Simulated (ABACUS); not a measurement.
## Single-point calculation, with input and output: CdTe (part 2 of 3)

Continued. System: CdTe (2 atoms in the cell). Method: Kohn-Sham DFT of a periodic cell, HSE-type, SG15 ONCV 1.2 PBE, no spin polarisation (ABACUS 3.10.1); cutoff 1401.39 eV, 3×3×3 k-mesh, fermi-dirac of 0.05 eV. The structure derives from an entry of the Crystallography Open Database. It belongs to a series of runs on one base structure; here: exact_exchange_share = 0.1.

Geometry of the input (Å; fractional positions):
```
0.0000  3.2050  3.2050
3.2050  0.0000  3.2050
3.2050  3.2050  0.0000
Te 0.7500  0.7500  0.7500
Cd 0.0000  0.0000  0.0000
```

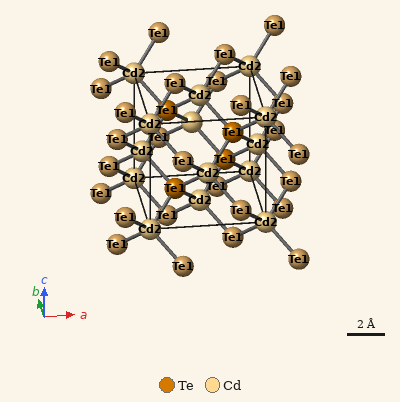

Fig. 1: The input geometry (ball-and-stick view of the cell 4 times as large as that of the calculation, set on its symmetry axes, seen at an oblique angle; neighbours outside the cell are drawn fainter; atoms are numbered from 1 in the order of the input). An atom can appear more than once, as a periodic image.

**What the program printed, continued**
```
----------------------------------------------------------
 E_KohnSham     -485.6794725099      -6608.0082277686
 E_Harris       -485.6794615451      -6608.0080785855
 E_Fermi        0.7088112807         9.6438722247
----------------------------------------------------------

 LCAO ALGORITHM --------------- ION=   1  ELEC=   9--------------------------------
 DeltaE_womix = -1.38438e-10 eV

 Density error is 1.50653616836e-08
----------------------------------------------------------
     Energy           Rydberg                 eV
----------------------------------------------------------
 E_KohnSham     -485.6794725099      -6608.0082277688
 E_KS(sigma->0) -485.6794720437      -6608.0082214259
 E_Harris       -485.6794726942      -6608.0082302764
 E_band         -53.9507103603       -734.0370720482
 E_one_elec     -303.7906044529      -4133.2832194243
 E_Hartree      155.1111382272       2110.3953031561
 E_xc           -46.3315869698       -630.3735801725
 E_Ewald        -290.6684183819      -3954.7467186424
 E_entropy(-TS) -0.0000009324        -0.0000126857
 E_descf        0.0000000000         0.0000000000
 E_exx          0.0000000000         0.0000000000
 E_Fermi        0.7088113208         9.6438727694
----------------------------------------------------------

 LCAO ALGORITHM --------------- ION=   1  ELEC=   1--------------------------------
 DeltaE_womix = -28.1182 eV

 Density error is 0.0157148150802
----------------------------------------------------------
     Energy           Rydberg                 eV
----------------------------------------------------------
 E_KohnSham     -485.3848561128      -6603.9997660438
 E_Harris       -490.2687486747      -6670.4485333061
 E_Fermi        0.6247750512         8.5005006647
----------------------------------------------------------

 LCAO ALGORITHM --------------- ION=   1  ELEC=   2--------------------------------
 DeltaE_womix = 30.4278 eV

 Density error is 0.0134077116656
----------------------------------------------------------
     Energy           Rydberg                 eV
----------------------------------------------------------
 E_KohnSham     -485.4107153082      -6604.3515984469
 E_Harris       -487.6878165273      -6635.3331499495
 E_Fermi        0.7149647706         9.7275947500
----------------------------------------------------------

 LCAO ALGORITHM --------------- ION=   1  ELEC=   3--------------------------------
 DeltaE_womix = 15.3849 eV

 Density error is 0.00681855567968
----------------------------------------------------------
     Energy           Rydberg                 eV
----------------------------------------------------------
 E_KohnSham     -485.4095959470      -6604.3363687572
 E_Harris       -486.5434391693      -6619.7630972189
 E_Fermi        0.7080870798         9.6340189652
----------------------------------------------------------

 LCAO ALGORITHM --------------- ION=   1  ELEC=   4--------------------------------
 DeltaE_womix = 3.81775 eV

 Density error is 0.00154632043485
----------------------------------------------------------
     Energy           Rydberg                 eV
----------------------------------------------------------
 E_KohnSham     -485.4098174464      -6604.3393824114
 E_Harris       -485.6909006231      -6608.1637152255
 E_Fermi        0.7021356255         9.5530452755
----------------------------------------------------------

 LCAO ALGORITHM --------------- ION=   1  ELEC=   5--------------------------------
 DeltaE_womix = -0.196511 eV

 Density error is 0.000179259852738
----------------------------------------------------------
     Energy           Rydberg                 eV
----------------------------------------------------------
 E_KohnSham     -485.4098553528      -6604.3398981544
 E_Harris       -485.3954505374      -6604.1439105860
 E_Fermi        0.7000987026         9.5253315179
----------------------------------------------------------

 LCAO ALGORITHM --------------- ION=   1  ELEC=   6--------------------------------
 DeltaE_womix = 0.240537 eV

 Density error is 0.000107321424644
----------------------------------------------------------
     Energy           Rydberg                 eV
----------------------------------------------------------
 E_KohnSham     -485.4098557310      -6604.3399032990
 E_Harris       -485.4275361083      -6604.5804571740
 E_Fermi        0.7002147936         9.5269110168
----------------------------------------------------------

 LCAO ALGORITHM --------------- ION=   1  ELEC=   7--------------------------------
 DeltaE_womix = -0.0595216 eV

 Density error is 2.93695100056e-05
----------------------------------------------------------
     Energy           Rydberg                 eV
----------------------------------------------------------
 E_KohnSham     -485.4098558639      -6604.3399051077
 E_Harris       -485.4054813306      -6604.2803865291
 E_Fermi        0.7000360455         9.5244790245
----------------------------------------------------------

 LCAO ALGORITHM --------------- ION=   1  ELEC=   8--------------------------------
 DeltaE_womix = -0.00536614 eV

 Density error is 2.35817487619e-06
----------------------------------------------------------
     Energy           Rydberg                 eV
----------------------------------------------------------
 E_KohnSham     -485.4098557575      -6604.3399036601
 E_Harris       -485.4094612820      -6604.3345365453
 E_Fermi        0.7000658026         9.5248838902
----------------------------------------------------------

 LCAO ALGORITHM --------------- ION=   1  ELEC=   9--------------------------------
 DeltaE_womix = 0.000709818 eV

 Density error is 3.50855225319e-07
----------------------------------------------------------
     Energy           Rydberg                 eV
----------------------------------------------------------
 E_KohnSham     -485.4098556678      -6604.3399024394
 E_Harris       -485.4099078518      -6604.3406124389
 E_Fermi        0.7000686040         9.5249220054
----------------------------------------------------------

 LCAO ALGORITHM --------------- ION=   1  ELEC=  10--------------------------------
 DeltaE_womix = 0.000614935 eV

 Density error is 3.09539927223e-07
----------------------------------------------------------
     Energy           Rydberg                 eV
----------------------------------------------------------
 E_KohnSham     -485.4098556171      -6604.3399017493
 E_Harris       -485.4099009555      -6604.3405186108
 E_Fermi        0.7000685068         9.5249206834
----------------------------------------------------------

 LCAO ALGORITHM --------------- ION=   1  ELEC=  11--------------------------------
 DeltaE_womix = 9.89714e-05 eV

 Density error is 1.1328749014e-07
----------------------------------------------------------
     Energy           Rydberg                 eV
----------------------------------------------------------
 E_KohnSham     -485.4098558559      -6604.3399049991
 E_Harris       -485.4098634054      -6604.3400077154
 E_Fermi        0.7000681636         9.5249160138
----------------------------------------------------------

 LCAO ALGORITHM --------------- ION=   1  ELEC=  12--------------------------------
 DeltaE_womix = 1.48147e-06 eV

 Density error is 4.55672148389e-08
----------------------------------------------------------
     Energy           Rydberg                 eV
----------------------------------------------------------
 E_KohnSham     -485.4098557470      -6604.3399035176
 E_KS(sigma->0) -485.4098557118      -6604.3399030387
 E_Harris       -485.4098527228      -6604.3398623710
 E_band         -55.9187618139       -760.8137857740
 E_one_elec     -303.7981535722      -4133.3859304612
 E_Hartree      155.1197134286       2110.5119747554
 E_xc           -42.4669420145       -577.7923880331
 E_Ewald        -290.6684183819      -3954.7467186424
 E_entropy(-TS) -0.0000000704        -0.0000009578
 E_descf        0.0000000000         0.0000000000
 E_exx          -3.5960551365        -48.9268401785
 E_Fermi        0.7000683956         9.5249191706
----------------------------------------------------------

 LCAO ALGORITHM --------------- ION=   1  ELEC=   1--------------------------------
 DeltaE_womix = -0.0519167 eV

 Density error is 0.000137194608476
----------------------------------------------------------
     Energy           Rydberg                 eV
----------------------------------------------------------
 E_KohnSham     -485.4098790355      -6604.3402203731
 E_Harris       -485.4096715414      -6604.3373972712
 E_Fermi        0.7000014528         9.5240083659
----------------------------------------------------------

 LCAO ALGORITHM --------------- ION=   1  ELEC=   2--------------------------------
 DeltaE_womix = -0.0138771 eV

 Density error is 2.15377114988e-05
----------------------------------------------------------
     Energy           Rydberg                 eV
----------------------------------------------------------
 E_KohnSham     -485.4098791555      -6604.3402220059
 E_Harris       -485.4088594186      -6604.3263477738
 E_Fermi        0.7000975693         9.5253160981
----------------------------------------------------------

 LCAO ALGORITHM --------------- ION=   1  ELEC=   3--------------------------------
 DeltaE_womix = 0.00214926 eV

 Density error is 6.17530078663e-06
----------------------------------------------------------
     Energy           Rydberg                 eV
----------------------------------------------------------
 E_KohnSham     -485.4098790376      -6604.3402204016
 E_Harris       -485.4100368904      -6604.3423680996
 E_Fermi        0.7001014541         9.5253689532
----------------------------------------------------------

 LCAO ALGORITHM --------------- ION=   1  ELEC=   4--------------------------------
 DeltaE_womix = -0.000779155 eV

 Density error is 1.30173769534e-06
----------------------------------------------------------
     Energy           Rydberg                 eV
----------------------------------------------------------
 E_KohnSham     -485.4098791475      -6604.3402218968
 E_Harris       -485.4098219294      -6604.3394434046
 E_Fermi        0.7001053299         9.5254216864
----------------------------------------------------------

 LCAO ALGORITHM --------------- ION=   1  ELEC=   5--------------------------------
 DeltaE_womix = -0.000322002 eV

 Density error is 3.65844059885e-07
----------------------------------------------------------
     Energy           Rydberg                 eV
----------------------------------------------------------
 E_KohnSham     -485.4098790911      -6604.3402211302
 E_Harris       -485.4098554507      -6604.3398994859
 E_Fermi        0.7001062024         9.5254335577
----------------------------------------------------------

 LCAO ALGORITHM --------------- ION=   1  ELEC=   6--------------------------------
 DeltaE_womix = -1.09041e-07 eV

 Density error is 7.82518102712e-08
----------------------------------------------------------
     Energy           Rydberg                 eV
----------------------------------------------------------
 E_KohnSham     -485.4098790991      -6604.3402212392
 E_KS(sigma->0) -485.4098790663      -6604.3402207929
 E_Harris       -485.4098771566      -6604.3401948104
 E_band         -55.9175301016       -760.7970274685
 E_one_elec     -303.7990815785      -4133.3985566347
 E_Hartree      155.1228931468       2110.5552370412
 E_xc           -42.4674250990       -577.7989607351
 E_Ewald        -290.6684183819      -3954.7467186424
 E_entropy(-TS) -0.0000000656        -0.0000008926
 E_descf        0.0000000000         0.0000000000
 E_exx          -3.5978471208        -48.9512213757
 E_Fermi        0.7001065420         9.5254381782
----------------------------------------------------------

 LCAO ALGORITHM --------------- ION=   1  ELEC=   1--------------------------------
 DeltaE_womix = -0.00323768 eV

 Density error is 7.62593372786e-06
----------------------------------------------------------
     Energy           Rydberg                 eV
----------------------------------------------------------
 E_KohnSham     -485.4098792073      -6604.3402227113
 E_Harris       -485.4098661011      -6604.3400443925
 E_Fermi        0.7001046787         9.5254128271
----------------------------------------------------------

 LCAO ALGORITHM --------------- ION=   1  ELEC=   2--------------------------------
 DeltaE_womix = -0.000657414 eV

 Density error is 1.18656894682e-06
----------------------------------------------------------
     Energy           Rydberg                 eV
----------------------------------------------------------
 E_KohnSham     -485.4098790985      -6604.3402212307
 E_Harris       -485.4098307977      -6604.3395640642
 E_Fermi        0.7001102170         9.5254881789
----------------------------------------------------------

 LCAO ALGORITHM --------------- ION=   1  ELEC=   3--------------------------------
 DeltaE_womix = 0.000265656 eV

 Density error is 3.19131935696e-07
----------------------------------------------------------
     Energy           Rydberg                 eV
----------------------------------------------------------
 E_KohnSham     -485.4098791264      -6604.3402216098
 E_Harris       -485.4098986913      -6604.3404878039
 E_Fermi        0.7001101522         9.5254872970
----------------------------------------------------------

 LCAO ALGORITHM --------------- ION=   1  ELEC=   4--------------------------------
 DeltaE_womix = -3.99413e-07 eV

 Density error is 9.68409813086e-08
----------------------------------------------------------
     Energy           Rydberg                 eV
```

The command was `OMP_NUM_THREADS=8 abacus > log`.
